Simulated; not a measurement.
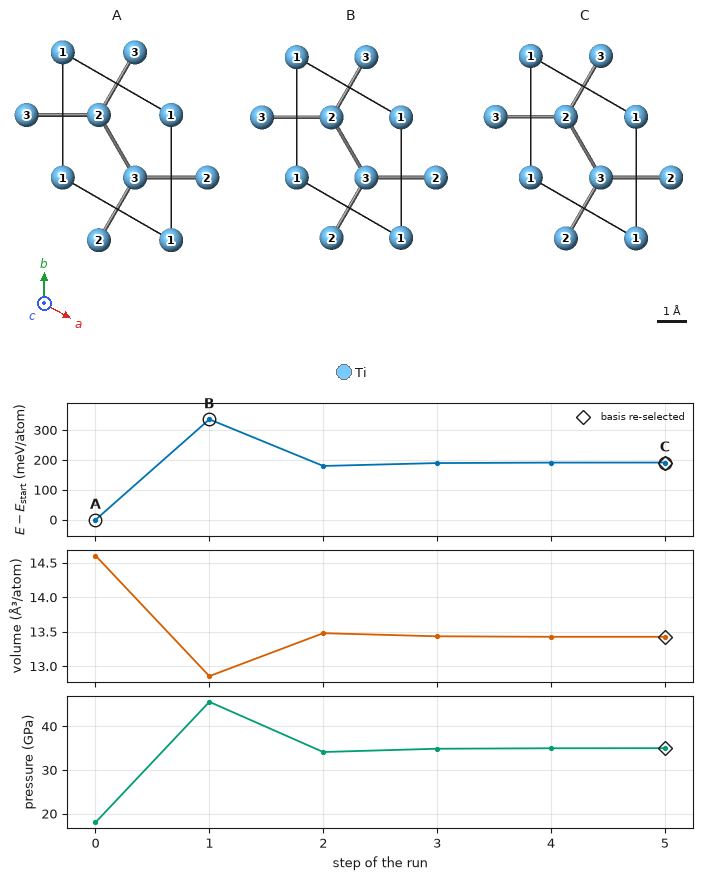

Frames of a relaxation of crystalline Ti (set up in P6/mmm), marked on the history of the run. A ball-and-stick model of the cell of the calculation, seen along the c axis.

Case: relaxed at 35 GPa.

These are results of DFT PBEsol, scalar-relativistic, plane waves, PAW, not measurements. Set-up: plane-wave cutoff 420 eV; k-point mesh 12 × 12 × 14; occupations fermi dirac; smearing width 0.15 eV; target pressure 35 GPa; no spin polarisation; cell and atoms relaxed; force threshold 0.001 eV/Å; at most 60 steps.

Describe the path.

No atom moves by more than 0.005 Å relative to the cell. The drawn cell changes as follows: a = b 4.334 → 4.209 Å (−2.9 %), c 2.694 → 2.625 Å (−2.5 %); the volume changes by −8.1 %. Near-neighbour distances that change, for instance: Ti1–Ti2 2.842 → 2.762 Å, Ti2–Ti3 2.502 → 2.430 Å, Ti1–Ti1 2.694 → 2.625 Å. The space group stays P6/mmm (No. 191). Over 4 accepted moves (5 points after the start) the energy rises by 191 meV per atom. With the target pressure of 35 GPa, the enthalpy E + pV changes by −65.9 meV per atom. All forces vanish by symmetry, so only the cell relaxes. Pressure: 18.01 GPa at the start and 35.01 GPa at the end. At 1 point the geometry stayed and the basis and grid were re-selected for the new cell (energy shift of 0.2 meV per atom at most each time). Energy changes below include the shifts from bases selected anew. From step 0 to 1: volume −12.0 %, energy +336 meV per atom. From step 1 to 5: volume +4.4 %, energy −145 meV per atom.

```
step  E − E(0), meV/atom  pressure, GPa  volume, Å³/atom                      note
   0                0.00          18.01           14.606                          
   1              336.04          45.63           12.857                          
   2              180.11          34.14           13.480                          
   3              189.80          34.89           13.435                          
   4              191.31          34.99           13.427                          
   5              191.49          35.01           13.427  same geometry, new basis
```

Time and hardware: the PBEsol cell relaxation behind this (3 atoms in its input) needed 39 s on one thread of Intel Xeon Platinum 8488C (Sapphire Rapids), with a peak memory of 0.5 GiB. Command: `dft run input.yaml --threads 1 --pin off --max-ram 3072MiB --backend cpu --events-out ev --progress --plain --runs-dir out`. The host was shared, so the time is rough. The program was a development build.
